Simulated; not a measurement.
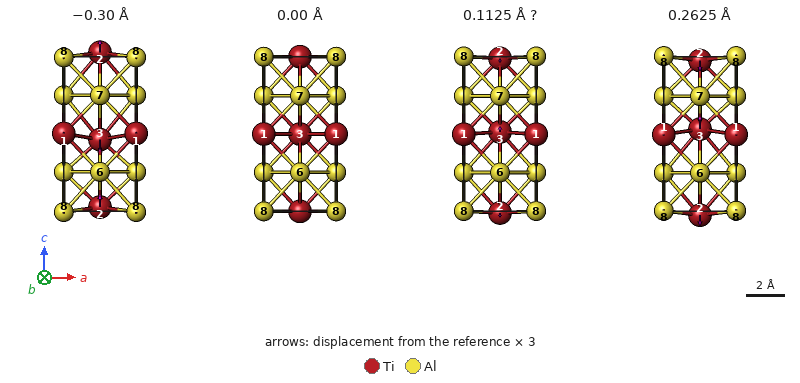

Energy scan for solid Ti₃Al₅ (P4/mmm), in which a normal mode at the zone centre is frozen in with the cell fixed, the amplitude being the largest displacement of an atom. Style: ball-and-stick. Shown: the cell of the calculation, along the b axis. Purple arrows: displacements from the reference.

Level of theory: DFT PBEsol, scalar-relativistic, plane waves, PAW. Settings: plane-wave cutoff 420 eV; k-point mesh 10 × 10 × 6; occupations gaussian; smearing width 0.15 eV; no spin polarisation. Energies (free energies at the smearing named) are counted from the relaxed crystal.

| largest displacement (Å) | E − E(ref) (meV/cell) |
| --- | --- |
| −0.3000 | 356 |
| −0.1500 | 62 |
| 0.0000 | 0 |
| 0.0375 | 3 |
| 0.0750 | 13 |
| 0.1125 | ? |
| 0.1875 | 106 |
| 0.2250 | 169 |
| 0.2625 | 252 |

> Fill in the missing row.

A straight line between the two neighbours gives 44 meV/cell. A cubic through the four nearest rows (0.0375, 0.0750, 0.1875, 0.2250) gives, with Lagrange weights, (−0.3000)(3) + (1.0000)(13) + (0.5000)(106) + (−0.2000)(169) = 31 meV/cell. The calculation gives 32 meV/cell, so the cubic is 1 meV/cell too low and the straight line 12 meV/cell too high, as the curve bends upwards here.

The whole profile:

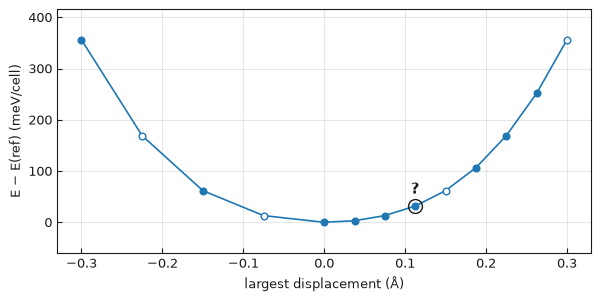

Wall-clock times, where recorded: PBEsol single point (9 runs, 8 atoms), 7.4 to 15 s each; PBEsol phonon run, 3.1 min. They ran on 2 threads of Intel Xeon 6975P-C (Granite Rapids) or Intel Xeon Platinum 8375C (Ice Lake). This isn't a like-for-like benchmark. The hosts were shared with other jobs. The program was a development build.
